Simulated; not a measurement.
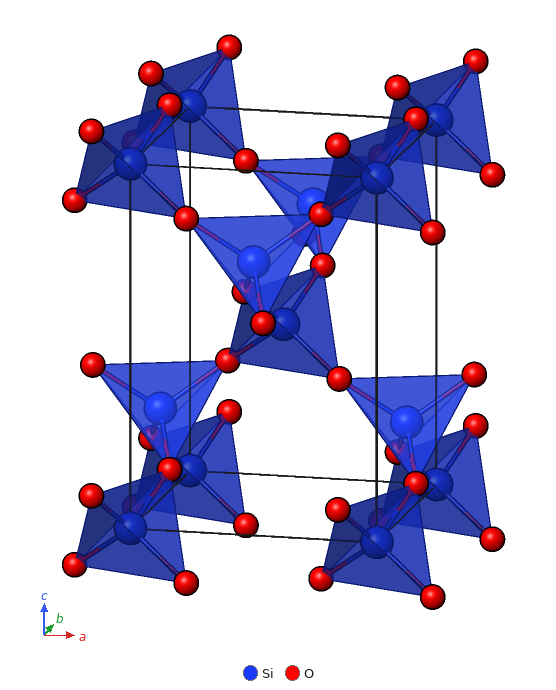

Polyhedral drawing of the structure, looking slightly off an axis. The lines enclose the conventional unit cell; boundary atoms appear with their images. A few atoms beyond the faces are included.

SiO2, space group I-42d (No. 122), a = 4.946 Å, b = 4.946 Å, c = 7.314 Å, α = 90.00°, β = 90.00°, γ = 90.00°. The initial geometry was a structure listed in the Materials Project. Earlier steps of the study, as a rule a relaxation of our own, may have changed the cell and positions, so they can lie some per cent off the listed ones. It was the input of a calculation with the program.

This one geometry was computed with an electronic-structure code (DFT, plane waves, PAW) at four levels of theory: HSE06, PBE0, r2SCAN and PBE. It was relaxed beforehand with r2SCAN.

> Which level gives the highest pressure at this volume, and what does that say about its equilibrium volume?

Highest: PBE (4.4 GPa), which points to the largest equilibrium volume. Lowest, with the smallest volume: HSE06 (0.0 GPa), PBE0 (-0.1 GPa) and r2SCAN (0.0 GPa). Levels within 0.5 GPa of each other can't be told apart.

> How does the band gap change with the level of theory?

PBE: a gap of 5.93 eV, direct; r2SCAN: a gap of 6.56 eV, direct; HSE06: a gap of 7.72 eV, direct; PBE0: a gap of 8.49 eV, direct.

> Collect the results in a table.

| level | cutoff (eV) | k-mesh of the run's cell | gap (eV) | pressure (GPa) |
| --- | --- | --- | --- | --- |
| HSE06 | 420 | 4×4×4 | 7.72 | 0.0 |
| PBE0 | 420 | 4×4×4 | 8.49 | -0.1 |
| r2SCAN | 500 | 8×8×8 | 6.56 | 0.0 |
| PBE | 420 | 8×8×8 | 5.93 | 4.4 |

Gaps are taken on the k-mesh, the band path or extra points of each run.

Wall times with 6 atoms in the input: PBE band structure, 5.5 s; r2SCAN single point, 8.8 s; PBE0 single point, 36 s; HSE06 single point, 37 s. They ran on 4 threads of Arm Neoverse V1. Launch command: `dft run input.yaml --threads 4 --pin off --max-ram 6451MiB --backend cpu --events-out ev --progress --plain --runs-dir out`. Each time covers all that its run computed. The hosts were shared, so the times are rough. The program was a development build.
